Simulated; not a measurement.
Single-point calculation, with input and output: CuF2 (part 2 of 2)

CuF2 (P2₁/c, 6 atoms in the cell); DFT PBE+U+J, scalar-relativistic, plane waves, PAW, U = 6 eV, J = 0.7 eV on Cu atom 1 d; U = 6 eV, J = 0.7 eV on Cu atom 2 d, spin-polarised; cutoff 420 eV, 7×4×4 k-mesh, Gaussian smearing of 0.05 eV, collinear spins. The structure derives from an entry of the Crystallography Open Database. It belongs to a series of runs on one base structure; here: natural orbitals of the symmetric run, filled by rank.

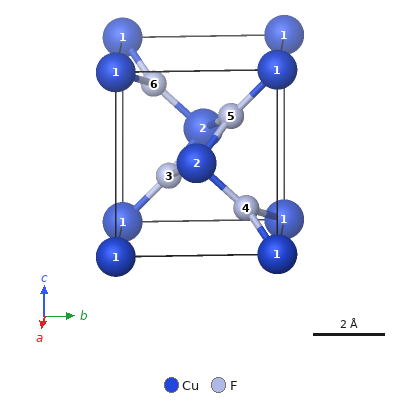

Figure 1. The input geometry (ball-and-stick view of the cell of the calculation, seen at an oblique angle; atoms are numbered from 1 in the order of the input).

### The program's output, continued
```
--- Stress (GPa, compression-positive) ---
        5.006527      -0.000001      -0.221946
       -0.000001       4.594388       0.000000
       -0.222175       0.000000       4.621532
  P = ⅓ Tr σ = 4.7408 GPa (47.408 kbar)
--- Band table (eV; the first three rows and the last of 116) ---
  k-point 0 ↑: bands = ["-106.9681", "-105.9196", "-64.9082", "-64.8126", "-63.5322", "-63.5053", "-63.1972", "-62.8421", "-17.0222", "-16.2488", "-16.2414", "-16.2308", "-2.0904", "-1.3751", "-0.7638", "-0.0961", "0.2714", "0.6485", "1.1272", "1.3044", "1.4345", "1.4489", "1.6611", "2.0338", "2.1687", "2.9883", "3.0001", "3.3273", "3.3406", "3.3501", "3.7884", "4.3160", "4.5848", "7.6134", "9.3425", "14.8413", "14.9803", "15.6960", "18.9758", "19.5025", "20.0008"]
  k-point 1 ↑: bands = ["-106.9681", "-105.9196", "-64.9082", "-64.8126", "-63.5322", "-63.5053", "-63.1972", "-62.8421", "-16.9210", "-16.3941", "-16.2659", "-16.1794", "-2.0173", "-1.0866", "-0.5939", "-0.0384", "0.2152", "0.4815", "0.8273", "0.9740", "1.0815", "1.4382", "1.9662", "2.2864", "2.3731", "2.8998", "3.0305", "3.0878", "3.2527", "3.6124", "3.6703", "4.2182", "4.4908", "7.5498", "10.1668", "13.8067", "15.2025", "16.1110", "18.9690", "19.3415", "20.0404"]
  k-point 2 ↑: bands = ["-106.9681", "-105.9196", "-64.9082", "-64.8126", "-63.5323", "-63.5054", "-63.1972", "-62.8422", "-16.6688", "-16.6655", "-16.2814", "-16.1616", "-1.9505", "-0.3962", "-0.3849", "-0.1181", "-0.1003", "0.2302", "0.5168", "0.8268", "0.9838", "1.3004", "2.0322", "2.4235", "2.6360", "2.8631", "2.9725", "3.1170", "3.2280", "3.3397", "3.9207", "4.1239", "4.3421", "7.4802", "11.9123", "11.9826", "15.8951", "15.9270", "18.8970", "18.9051", "21.3005"]
  k-point 57 ↓: bands = ["-106.9682", "-105.9196", "-64.9081", "-64.8134", "-63.5322", "-63.5062", "-63.1980", "-62.8430", "-16.6085", "-16.3739", "-16.3358", "-16.2754", "-1.9569", "-0.7227", "-0.5031", "-0.1977", "0.1723", "0.5977", "0.7350", "0.8465", "1.1378", "1.5828", "1.7064", "1.8677", "2.2561", "2.4063", "2.6850", "3.1771", "3.2528", "3.3901", "3.4891", "3.6697", "4.3571", "7.4077", "13.2436", "14.9624", "16.0996", "16.4897", "18.0112", "18.5302", "19.3895"]
Occupation matrices written to [file]
--- Löwdin populations: 6 sites ---
  site symbol       q [e]    m [muB]
     0     Cu     17.6192     0.7450
     1     Cu     17.6192    -0.7450
     2      F      7.6231     0.0027
     3      F      7.6231    -0.0027
     4      F      7.6231     0.0027
     5      F      7.6231    -0.0027
  spilling = 0.004079 (of n_electrons = 66.000000)
--- Occupation matrices: 2 shells (run DFT+U table (all-electron-ortho-atomic); ε = 1.41e-2) ---
  Cu0 d_3D: site group Ci (-1)
  Cu0 d_3D up     Tr n = 4.9696  λ = 0.990 0.991 0.996 0.996 0.997  [5× z2 0.20 Ag(1.00)]
  Cu0 d_3D dn     Tr n = 4.2155  λ = 0.233 0.991 0.996 0.997 0.998  [yz 0.56 Ag(1.00) | 4× z2 0.24 Ag(1.00)]
  specified occupation → Cu0 d_3D up: matrix, ‖Δ‖_F = 0.0539, Tr Δ = -0.1196, displaced = 0.0598, d_λ = 0.0539; orbital distance = 0.0000
  specified occupation → Cu0 d_3D dn: matrix, ‖Δ‖_F = 0.2193, Tr Δ = -0.3155, displaced = 0.1577, d_λ = 0.2193; orbital distance = 0.0008
  Cu1 d_3D: site group Ci (-1)
  Cu1 d_3D up     Tr n = 4.2155  λ = 0.233 0.991 0.996 0.997 0.998  [yz 0.56 Ag(1.00) | 4× z2 0.24 Ag(1.00)]
  Cu1 d_3D dn     Tr n = 4.9696  λ = 0.990 0.991 0.996 0.996 0.997  [5× z2 0.20 Ag(1.00)]
  specified occupation → Cu1 d_3D up: matrix, ‖Δ‖_F = 0.2193, Tr Δ = -0.3155, displaced = 0.1577, d_λ = 0.2193; orbital distance = 0.0008
  specified occupation → Cu1 d_3D dn: matrix, ‖Δ‖_F = 0.0539, Tr Δ = -0.1196, displaced = 0.0598, d_λ = 0.0539; orbital distance = 0.0000
  Tr n, λ and their labels are of the run-group-symmetrised matrices; stabiliser: 4 of 8 elements of G0×{1,Θ} (closed), max defect 5.7e-8 at τ = 3.0e-3
```

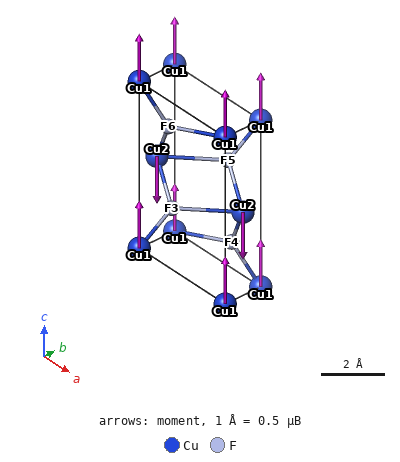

Figure 2. Magnetic moments of the sites as pink arrows (ball-and-stick view of the cell of the calculation, seen slightly off an axis; atoms are numbered from 1 in the order of the input); small moments hardly show. The run is collinear, so the axis drawn is arbitrary. Site moments: Cu2 (−0.77 μB); Cu1 (0.77 μB). They are counted near the atoms and needn't add up to the moment of the cell.

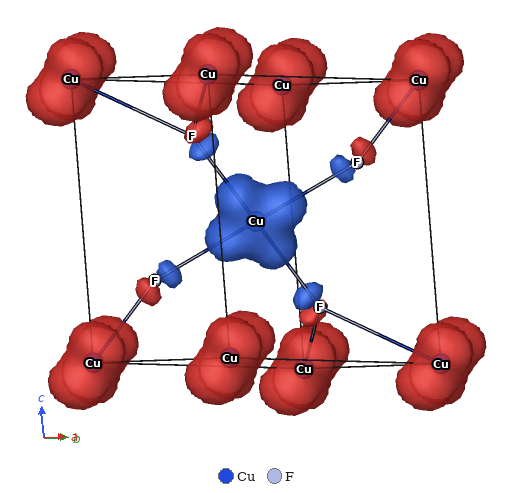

Figure 3. Isosurfaces of the magnetisation density (up minus down) at +0.1 (red) and −0.1 e/Å³ (blue), seen at an oblique angle. Sticks mark near contacts. The outline is the cell set on symmetry axes of the magnetic structure. The cell of the calculation (6 atoms) carries 0.0 μB net. The fields are those of the smooth PAW valence density.

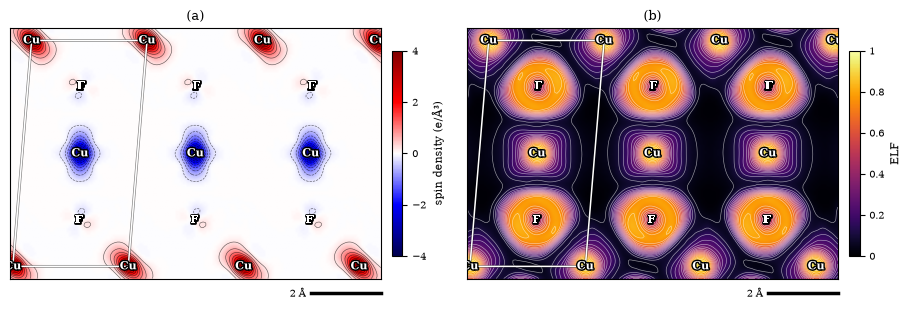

Figure 4. (a) magnetisation density (up minus down); (b) ELF on the (011) plane of the conventional cell of the magnetic structure. Atoms in the plane: Cu and F. Cu–F (1.94 Å): the ELF is about 0.15 at the midpoint. The strong features right at Cu lie inside the PAW spheres (semicore, d or f shells) and say nothing about bonding. The cell of the calculation (6 atoms) carries 0.0 μB net.

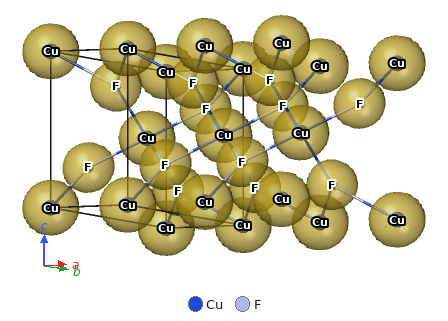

Figure 5. Isosurface of the valence electron density at 1 e/Å³ (yellow), seen at an oblique angle. Sticks mark near contacts. The outline is the cell set on symmetry axes of the magnetic structure. At this value the density breaks into separate islands; it holds about 80 % of the electrons treated as valence (semicore included). It is pinched off along the Cu–F (1.92 Å) contacts. On the grid the lowest density along these lines, outside the cores, is 0.59 e/Å³ (Cu–F, 1.92 Å).

The run was set up as follows.

### Input
```yaml
crystal:
  lattice:
    - [3.30900023, 0.0, 0.0]
    - [0.0, 4.56900031, 0.0]
    - [-2.77045019, 0.0, 4.59082031]
  atoms:
    - { symbol: Cu, position: [0.0, 0.0, 0.0], spin: 1.0 }
    - { symbol: Cu, position: [0.0, 0.5, 0.5], spin: -1.0 }
    - { symbol: F, position: [0.2558, 0.2968, 0.2951] }
    - { symbol: F, position: [0.7442, 0.7968, 0.2049] }
    - { symbol: F, position: [0.7442, 0.7032, 0.7049] }
    - { symbol: F, position: [0.2558, 0.2032, 0.7951] }
basis:
  ecutwfc: 420
  ecutrho_ratio: 4
kpoints:
  mp_grid: { grid: [7, 4, 4] }
hamiltonian:
  xc: pbe
  hubbard:
    sites:
      - { site: 0, l: d, u: 6.0, j: 0.7, starting_ns: [{ spin: up, occupation_matrix: s0up }, { spin: down, occupation_matrix: s0down }] }
      - { site: 1, l: d, u: 6.0, j: 0.7, starting_ns: [{ spin: up, occupation_matrix: s1up }, { spin: down, occupation_matrix: s1down }] }
    occupation_matrices:
      s0up:
        matrix:
          - [0.97, 0.0, 0.0, 0.0, 0.0]
          - [0.0, 0.97, 0.0, 0.0, 0.0]
          - [0.0, 0.0, 0.97, 0.0, 0.0]
          - [0.0, 0.0, 0.0, 0.97, 0.0]
          - [0.0, 0.0, 0.0, 0.0, 0.97]
      s0down:
        matrix:
          - [0.92106, 0.07373, 0.16169, 0.0858, 0.07179]
          - [0.07373, 0.85892, -0.24361, -0.12927, -0.10816]
          - [0.16169, -0.24361, 0.43578, -0.28349, -0.23719]
          - [0.0858, -0.12927, -0.28349, 0.81956, -0.12587]
          - [0.07179, -0.10816, -0.23719, -0.12587, 0.86469]
      s1up:
        matrix:
          - [0.92106, 0.07373, -0.16169, 0.0858, -0.07179]
          - [0.07373, 0.85892, 0.24361, -0.12927, 0.10816]
          - [-0.16169, 0.24361, 0.43578, 0.28349, -0.23719]
          - [0.0858, -0.12927, 0.28349, 0.81956, 0.12587]
          - [-0.07179, 0.10816, -0.23719, 0.12587, 0.86469]
      s1down:
        matrix:
          - [0.97, 0.0, 0.0, 0.0, 0.0]
          - [0.0, 0.97, 0.0, 0.0, 0.0]
          - [0.0, 0.0, 0.97, 0.0, 0.0]
          - [0.0, 0.0, 0.0, 0.97, 0.0]
          - [0.0, 0.0, 0.0, 0.0, 0.97]
    ns_hold: { iters: 10 }
scf:
  occupations: { method: gaussian, width: 0.05 }
  lower_state_search: "off"
  max_iter: 150
output:
  forces: true
  stress: true
  eigenvalues: true
  populations: true
  hubbard: { sites: [{ site: 0, l: d }, { site: 1, l: d }] }
  write_density: true
  write_potential: true
  elf: true
  volumetric_format: npy
magnetization:
  spin_polarized: true
```

Command:
```bash
dft run input.yaml --threads 4 --pin off --max-ram 6144MiB --backend cpu --events-out ev --progress --plain --runs-dir out
```

### Results in brief

- outcome: converged
- space group (tolerance 0.01 Å): P2₁/c (14)
- electrons treated: 66
- free energy: −16480.2912 eV
- Fermi energy: 5.880 eV
- gap on the k-point mesh: 2.59 eV
- net moment of the cell: 0.00 μB
- integrated absolute moment: 1.85 μB
- pressure: 4.74 GPa
- largest force (length of the vector): 0.073 eV/Å
- hardware: 4 threads of Arm Neoverse N1, 16 GiB of memory available, shared host
- wall time: 23 s (CPU time 91 s)
- peak memory: 0.63 GiB
